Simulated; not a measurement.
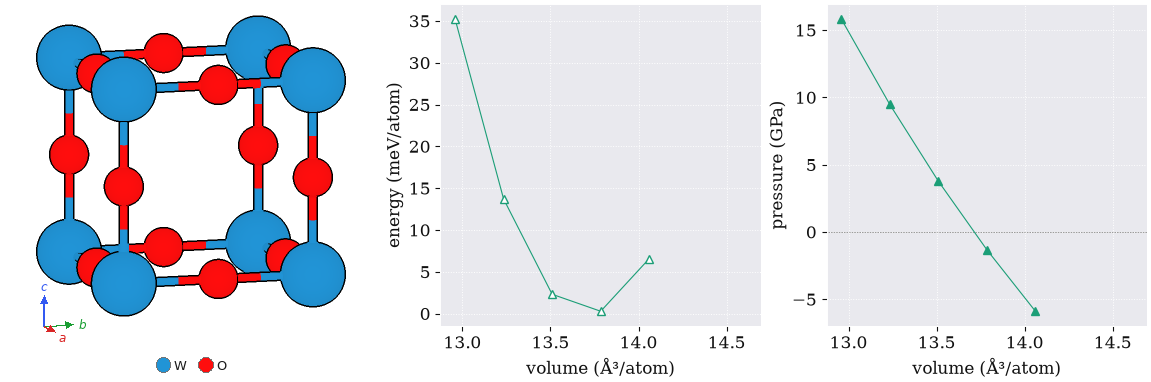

The figure shows the energy and pressure against volume for WO₃, space group Pm-3m (No. 221). The conventional cell is drawn beside the plot.

Cell as given: a = 3.806 Å, b = 3.806 Å, c = 3.806 Å, α = 90.00°, β = 90.00°, γ = 90.00°; 4 atoms.

Calculation: plane-wave DFT, no spin polarisation; energies at scaled volumes of the given cell, shape and fractions fixed, counted from the fit's minimum, third-order Birch-Murnaghan fit. Level: PBEsol.

```
       setting        value
        k mesh        7×7×7
   occupations  Fermi–Dirac
smearing width      0.05 eV
    potentials   built-in PAW
   wave cutoff       420 eV
density cutoff      1680 eV
```

The points at volume 14.34 Å³/atom and 14.61 Å³/atom are left out of the plot. What values does the calculation give there?

```
volume (Å³/atom)  energy (meV/atom)  pressure (GPa)
           14.34              20.29           -9.98
           14.61              40.66          -13.63
```

The PBEsol equation of state behind this (4 atoms in its input) took 31 s of wall time on 2 threads of Intel Xeon at 2.5 GHz (Skylake/Cascade Lake). The host was shared, so the time is rough. The program was a development build.
